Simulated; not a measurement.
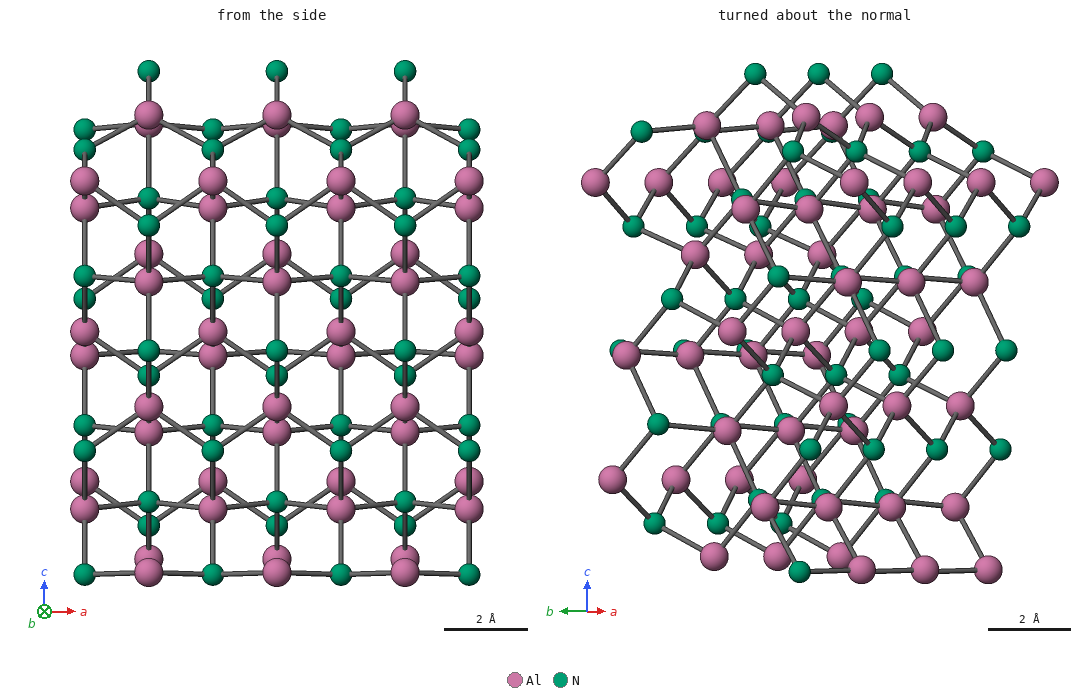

A ball-and-stick picture of a periodic slab, seen from the side and turned about the normal. The surface normal points up in side views; the vacuum is left out. 3×1 cells are drawn in the plane, with atoms at the edges repeated.

The cell holds 14 Al, 14 N. The slab was cut from bulk AlN (P6_3mc).

Q: How far apart are the outermost atoms along the normal?

A: About 12 Å from the lowest to the highest atom.

Q: Along which plane was the crystal cut?

A: (1 0 2).

All computed values are from DFT PBEsol, scalar-relativistic, plane waves, PAW. Settings: a kinetic-energy cutoff of 420 eV, Brillouin-zone sampling on a 9×4×1 mesh, Gaussian smearing of 0.05 eV, no spin polarisation.

Q: What work functions does the calculation give?

A: 7.15 eV at the top and 4.51 eV at the bottom.

Origin of the cell: a structure based on an entry of the Crystallography Open Database, from which, or from its relaxed cell, a slab was cut. The atoms were relaxed in a fixed cell with DFT PBEsol, scalar-relativistic, plane waves, PAW.

Time and hardware: the PBEsol relaxation behind this (28 atoms in its input) took 2.7 min (wall time) on 4 threads of Intel Xeon 6975P-C (Granite Rapids), with a peak memory of 1.7 GiB. The host was shared, and the program was a development build.
